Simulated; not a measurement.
The coordinates of a crystal:

```cif
data_structure
_symmetry_space_group_name_H-M 'P 1'
_symmetry_Int_Tables_number 1
_cell_length_a 3.2393
_cell_length_b 3.2393
_cell_length_c 4.6649
_cell_angle_alpha 90.000
_cell_angle_beta 90.000
_cell_angle_gamma 120.000
_cell_volume 42.39
loop_
_atom_site_label
_atom_site_type_symbol
_atom_site_fract_x
_atom_site_fract_y
_atom_site_fract_z
_atom_site_occupancy
Hf1 Hf 0.00000 0.00000 0.00000 1
O1 O 0.66667 0.33333 0.79166 1
O2 O 0.33333 0.66667 0.20834 1
```

**Say what kind of structure these coordinates give.**

It has the composition HfO2. The symmetry is that of P-3m1 (No. 164), on a primitive hexagonal lattice. It belongs to the family called cadmium iodide (CdI₂, 1T) type. With Z = 1, the cell contains 1 Hf, 2 O. About every Hf there are six O in a distorted octahedral arrangement at 2.11 Å. O is linked to three Hf in a trigonal pyramidal arrangement at 2.11 Å. Some metal-metal contacts may not be counted. The contacts within bonding distance build HfO2 layers parallel to (001).

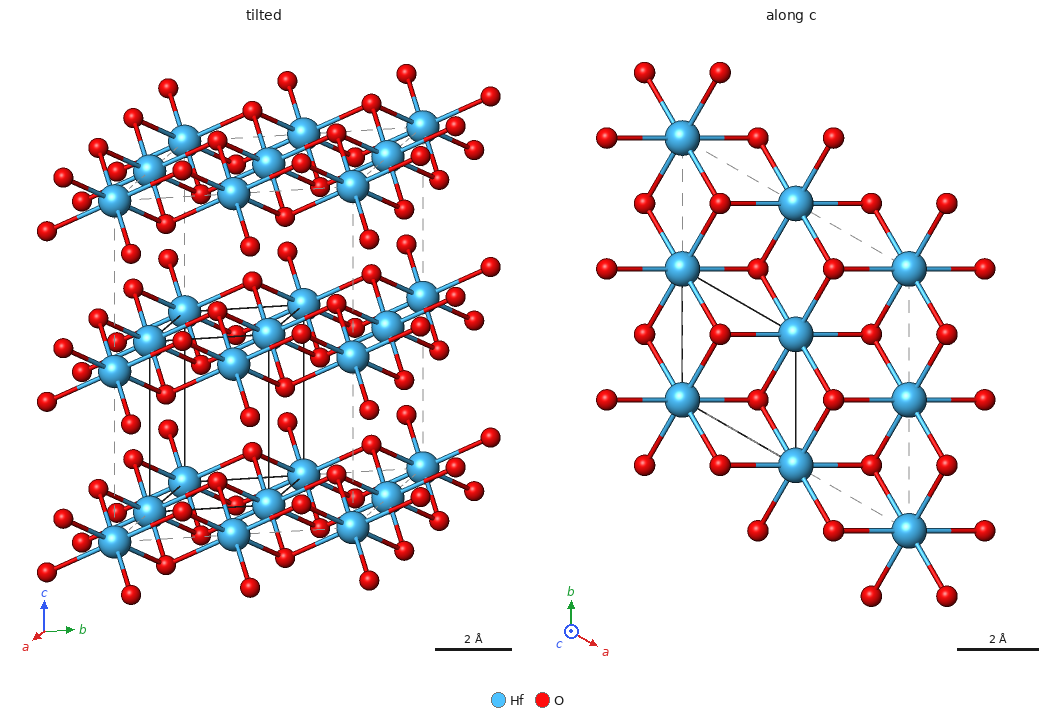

Crystal structure, ball-and-stick style, seen slightly off an axis and along the c axis. A block of 2×2×2 cells is shown, with one conventional unit cell in solid outline. Some neighbours outside the box are added.

The cell started as a structure listed in the Materials Project, with elements exchanged, so it need not be a known form of the compound. Earlier steps of the study may have refined or changed the cell and positions. It was run through an electronic-structure code as a DFT input.

The run behind this (3 atoms in its input, 2 SCF iterations) took 18 s (wall time) on one thread of Intel Xeon at 2.5 GHz (Skylake/Cascade Lake), with a peak memory of 0.39 GiB. Launch command: `dft run input.yaml --threads 1 --pin off --max-ram 2560MiB --backend cpu --events-out ev --progress --plain --runs-dir out`. The host was shared, and the program was a development build.
